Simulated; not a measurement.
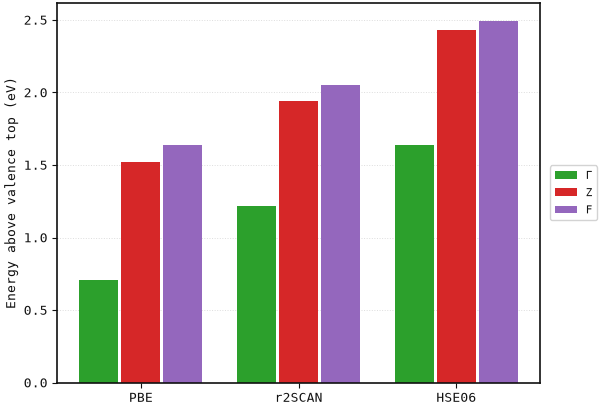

Lowest conduction level at each named k point, counted from the valence-band top at Γ, by several methods on one cell of ZnCdTe₂, space group R3m (No. 160), 4 atoms in the primitive cell, relaxed with r2SCAN; a = 4.471 Å, c = 22.070 Å (hexagonal axes). All runs are without spin-orbit coupling and carry no moments. In reduced coordinates of the cell that was run, Z is (0.5, 0.5, 0.5) and F is (0.5, 0.5, 0).

| method | program | Γ (eV) | Z (eV) | F (eV) |
| --- | --- | --- | --- | --- |
| PBE | unnamed code | 0.71 | 1.52 | 1.64 |
| r2SCAN | unnamed code | 1.22 | 1.94 | 2.05 |
| HSE06 | unnamed code | 1.64 | 2.43 | 2.49 |

Estimate the PBE0 values. It was run as: PBE0, built-in PAW set, 4×4×4 k mesh, 420 eV cutoff, fixed occupations.

Answer. PBE0 keeps the long-range exact exchange that HSE06 screens off, so it lies above HSE06, here by 0.62 eV at Γ. PBE0 gives 2.26 eV at Γ, 3.09 eV at Z and 3.14 eV at F, which is +1.55 eV from PBE at Γ.

Does PBE0 shift these levels rigidly from PBE?

Answer. The shifts are +1.55 eV at Γ, +1.57 eV at Z and +1.50 eV at F, and at points that aren't plotted +1.49 eV (L), +1.49 eV (B) and +1.46 eV (Q): over the named points that both runs hold, a spread of 0.11 eV on a mean of 1.51 eV, so one shift describes them well.

How do the methods rank at Γ?

Answer. From low to high: PBE 0.71, r2SCAN 1.22, HSE06 1.64, PBE0 2.26 eV.

Settings. PBE: built-in PAW set, 6×6×6 k mesh, 420 eV cutoff, Fermi-Dirac smearing of 0.02 eV. r2SCAN: built-in PAW set, 6×6×6 k mesh, 500 eV cutoff, fixed occupations. HSE06: built-in PAW set, 4×4×4 k mesh, 420 eV cutoff, fixed occupations.

These are four of the 5 methods that were run on this cell. Spin-orbit coupling is left out, which matters for Te. The cell comes from a database of computed structures, and whether it is the stable form of this composition wasn't checked. r2SCAN, HSE06 and PBE0: the PAW data sets were made with another functional. LDA, GGA and most meta-GGA functionals understate gaps. HSE06 and PBE0: the k mesh is thin for exact exchange. In reduced coordinates of the cell that was run, L is (0.5, 0, 0), B is (0.813, 0.5, 0.187) and Q is (0.656, 0.344, 0).

Wall time of the runs with 4 atoms in the input: PBE band structure, 19 s; r2SCAN single point, 20 s; HSE06 single point, 3.9 min; PBE0 single point, 3.9 min. They ran on 2 threads of Arm Neoverse V1. Launch command: `dft run input.yaml --threads 2 --pin off --max-ram 2211MiB --backend cpu --events-out ev --progress --plain --runs-dir out`. The times give a sense of scale, and aren't a controlled comparison. The hosts were shared with other jobs. The program was a development build.
